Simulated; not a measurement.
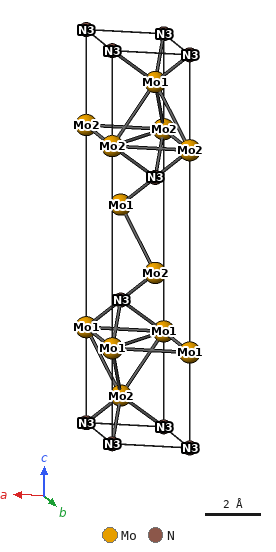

This is solid Mo2N (set up in R-3m). A ball-and-stick model of the conventional cell (3 times the calculation's cell), seen from a free direction. Lengths and directions refer to the drawn axes.

Level of theory: DFT r2SCAN, scalar-relativistic, plane waves, PAW. (plane-wave cutoff 500 eV; k-point mesh 18 × 18 × 18; occupations gaussian; smearing width 0.1 eV; no spin polarisation)

Change: The crystal is put under a hydrostatic pressure of 25 GPa. Cell and atoms are relaxed at that pressure.

**What does the calculation give for the changed structure?**

It costs 56.6 meV per atom. Pressure: 0.0 GPa before, 25.0 GPa after. Both are metals. Cell: a = b 2.881 → 2.816 Å (−2.2 %), c 14.973 → 14.658 Å (−2.1 %). Volume −6.5 %. The largest moves relative to the cell, 0.008 Å, are those of Mo1 and Mo2. Mo2 goes along +c. N stays in place. Some distances before and after: Mo–Mo 2.823 → 2.749 Å, Mo–Mo 2.881 → 2.816 Å, Mo–N 2.145 → 2.104 Å. The space group stays R-3m (No. 166).

Drawn alike, the variant:

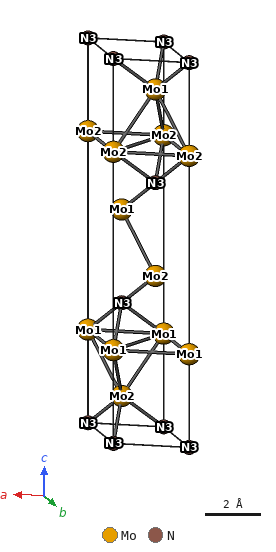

Of two of the runs behind this (inputs of 3 atoms), the shorter needed 3.3 min of wall time and the longer 4.1 min, on one thread of Intel Xeon Platinum 8259CL (Skylake/Cascade Lake) or Intel Xeon Platinum 8488C (Sapphire Rapids). Of these: r2SCAN cell relaxation, 4.1 min. The hosts were shared, so the times are rough. The program was a development build.
